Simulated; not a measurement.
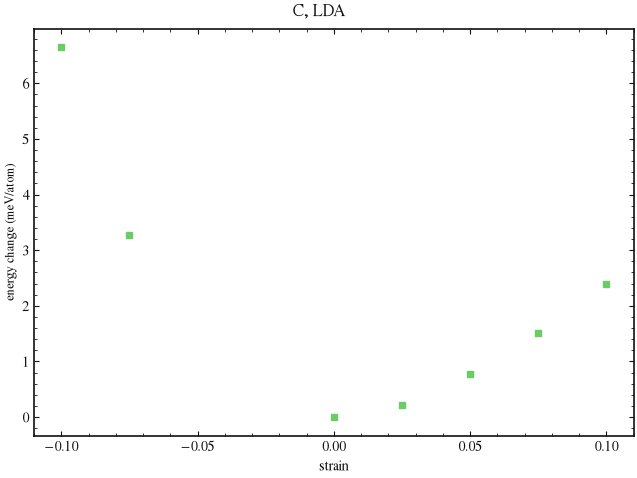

The picture above shows the energy change against strain for C, space group R-3m (No. 166).

Starting cell:
```
CELL_PARAMETERS angstrom
1.22245 0.70578 11.09725
-1.22245 0.70578 11.09725
0.00000 -1.41156 11.09725
ATOMIC_POSITIONS crystal
C 0.04985 0.04985 0.04985
C 0.95015 0.95015 0.95015
C 0.28347 0.28347 0.28347
C 0.71653 0.71653 0.71653
```

How it was computed, with an electronic-structure code: homogeneous strain of a crystal along one Voigt pattern with engineering shear, fractional coordinates fixed, by plane-wave density functional theory with PAW datasets, free energies less that of the undisturbed cell; scalar-relativistic. Level: LDA, no spin polarisation.

```csv
setting,value
wave cutoff,420 eV
k mesh,24×24×24
occupations,Gaussian
smearing width,0.15 eV
k shift,"(0, 0, 0) (mesh steps)"
start,relaxed
strain pattern,"(0, 0, 1, 0, 0, 0) (xx yy zz yz xz xy with engineering shear)"
```

The point at strain −0.050 is left out of the plot. What does the calculation give there?

```json
{"strain": "-0.050", "energy change (meV/atom)": "1.27"}
```

Cost: 8 of the runs behind this (LDA single point; inputs of 4 atoms) took 40 to 51 s of wall time each (median 46 s), on one thread of Arm Neoverse V2. Launch command: `dft run input.yaml --threads 1 --pin off --max-ram 2560MiB --backend cpu --events-out ev --progress --plain --runs-dir out`. The hosts were shared with other jobs. The program was a development build.
